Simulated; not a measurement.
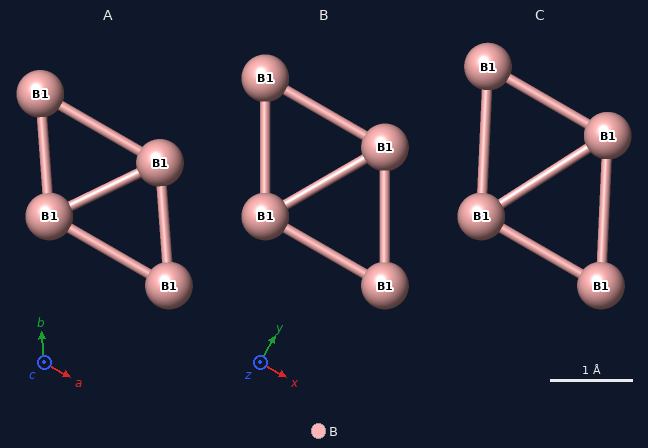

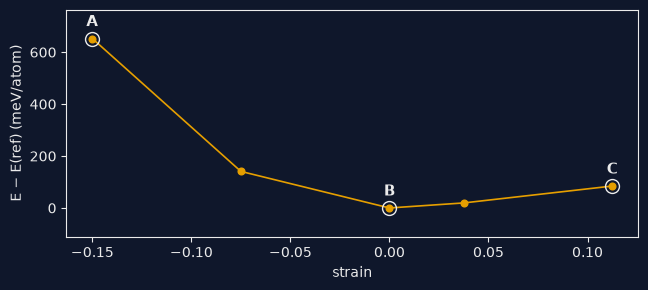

Energy scan for crystalline B (P6/mmm), in which the cell is strained along y alone, with the atoms kept at their fractional coordinates. x, y and z are the Cartesian axes of the input. The lettered frames are marked on the plot. A ball-and-stick model of the cell of the calculation, seen along the c axis.

Level of theory: DFT PBE+D3(BJ), scalar-relativistic, plane waves, PAW. Settings: plane-wave cutoff 420 eV; k-point mesh 33 × 33 × 14; occupations gaussian; smearing width 0.15 eV; no spin polarisation. Energies (free energies at the smearing named) are counted from the cell as listed in its source, which wasn't relaxed.

### Describe the profile.

Of the computed points the lowest is at the strain 0.00, 0 meV/atom. The end points stand at 653 meV/atom (−0.15) and 84 meV/atom (0.1125). The distortion takes the space group from P6/mmm to Cmmm. At the strain −0.15 the cell of the drawing goes b 1.702 → 1.515 Å, γ 120.0° → 124.2°.

Timing: 5 of the runs behind this (PBE+D3(BJ) single point) needed 4.8 to 14 s of wall time each (median 12 s), on one thread (processor not recorded). The program was a development build.
